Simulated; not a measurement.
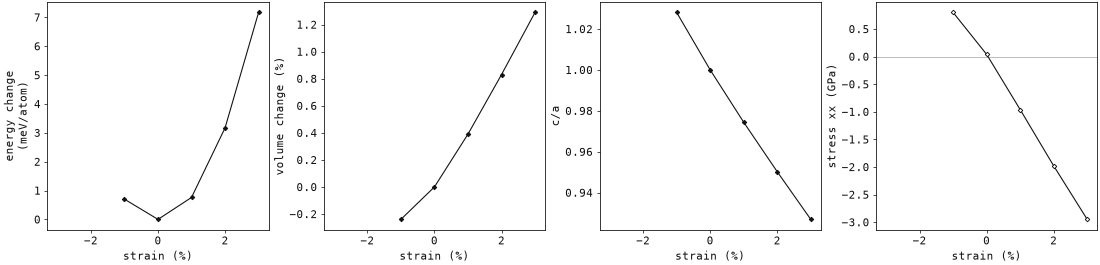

The figure shows the energy change, volume change, c/a and stress xx against strain for CuPd, space group Pm-3m (No. 221).

Cell as given: a = 2.961 Å, b = 2.961 Å, c = 2.961 Å, α = 90.00°, β = 90.00°, γ = 90.00°; 2 atoms.

Method: energy, stress and cell of a relaxed crystal along a series of strains, atoms and what the cell freedom names relaxed within the symmetry; stress is positive in compression; plane waves with PAW datasets, Γ-centred k mesh; energies extrapolated to zero smearing. Level: PBEsol, no spin polarisation.

wave cutoff 420 eV; k mesh 18×18×18; occupations Gaussian; smearing width 0.1 eV; strain kind biaxial in the ab plane; cell freedom length and tilt of c free.

The stress yy equals the stress xx.

The points at strain −3 % and −2 % are left out of the plot. What values does the calculation give there?

```json
{"strain (%)": "-3", "energy change (meV/atom)": "4.91", "volume change (%)": "-0.40", "c/a": "1.0913", "stress xx (GPa)": "1.51"}
{"strain (%)": "-2", "energy change (meV/atom)": "2.54", "volume change (%)": "-0.38", "c/a": "1.0584", "stress xx (GPa)": "1.32"}
```

Wall time of the runs with 2 atoms in the input: PBEsol single point, 6.1 s; PBEsol cell relaxation (6 runs), 76 s to 2.1 min each. They ran on one thread of Arm Neoverse V2. This isn't a like-for-like benchmark. The hosts were shared with other jobs. The program was a development build.
